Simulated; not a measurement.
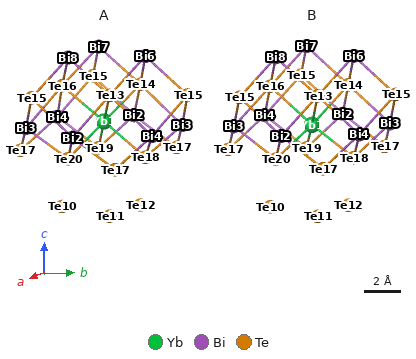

Two geometries of a defect cell of composition YbBi7Te12, drawn at one scale. One is the start of a relaxation, the other its converged end. The picture is a ball-and-stick view of the atoms within 5.8 Å of the atom that moves most (axes of the conventional cell (3 times the calculation's cell) (origin shifted)), seen slightly off an axis. Lengths and directions refer to the drawn axes.

Theory: DFT PBE+U, scalar-relativistic, plane waves, PAW. Set-up: plane-wave cutoff 420 eV; k-point mesh 2 × 2 × 2; occupations gaussian; smearing width 0.02 eV; U Yb 6.0 eV; collinear spin; atoms relaxed in a fixed cell; force threshold 0.03 eV/Å; at most 40 steps.

**Which of the two is the end point?**

Structure A is the relaxed one. After 4 geometry steps the energy has fallen by 0.103 eV per cell of the calculation. Largest force component: 0.37 eV/Å at the start, 0.022 eV/Å at the end. The largest move is that of Yb1, 0.20 Å along +c. Largest moves by element: Yb 0.20 Å, Bi 0.11 Å, Te 0.06 Å. The cell doesn't change. Near-neighbour distances that change, for instance: Yb1–Te13 3.289 → 3.194 Å, Bi2–Te13 3.289 → 3.383 Å, Yb1–Te18 3.090 → 3.170 Å, Bi2–Te19 3.090 → 3.023 Å. Among the angles between lasting bonds that change: Te13–Yb1–Te19 175.1° → 179.4°, Te18–Yb1–Te19 92.1° → 87.8°, Te18–Bi3–Te20 92.1° → 96.2°. The program noted that the starting moments weren't kept.

Time and hardware: a run of the PBE+U relaxation behind this (20 atoms in its input) needed 1.8 min on 8 threads of Arm Neoverse V1, with a peak memory of 4.5 GiB. The command was `dft run input.yaml --threads 8 --pin off --max-ram 14336MiB --backend cpu --events-out ev --progress --plain --runs-dir out`. The host was shared with other jobs. The program was a development build.
